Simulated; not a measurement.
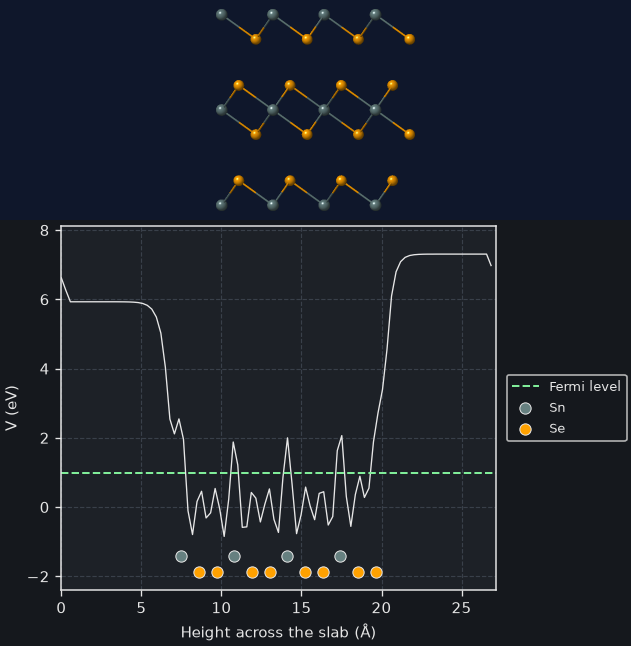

What does the plot show?

Plane-averaged electrostatic potential energy of an electron across the slab; circles at the bottom mark the heights of the atoms. The structure is drawn too. System: a (100) slab cut from SnSe2 (P-3m1), unrelaxed, ended by Se above and Sn below, 12 atoms in the cell. DFT PBEsol, scalar-relativistic, plane waves, PAW, no spin polarisation, 9×6×1 k mesh, 420 eV cutoff, Gaussian smearing of 0.05 eV.

The work function is 6.32 eV at the right face and 4.95 eV at the left. The vacuum level is 1.38 eV higher at the right than at the left, so the slab carries a dipole along its normal; the ramp in the vacuum, at or near the edge of the plot, is the dipole correction that keeps each side flat. The outermost atoms are 12.1 Å apart, which leaves 15.0 Å of vacuum in a cell 27.1 Å high.

The atoms aren't at rest in this cell (largest force 0.7 eV/Å), so the relaxed material can differ.

Cost: the PBEsol single point behind this (12 atoms in its input) took 8.6 min of wall time on one thread of Arm Neoverse N1, with a peak memory of 1.4 GiB. The host was shared, and the program was a development build.
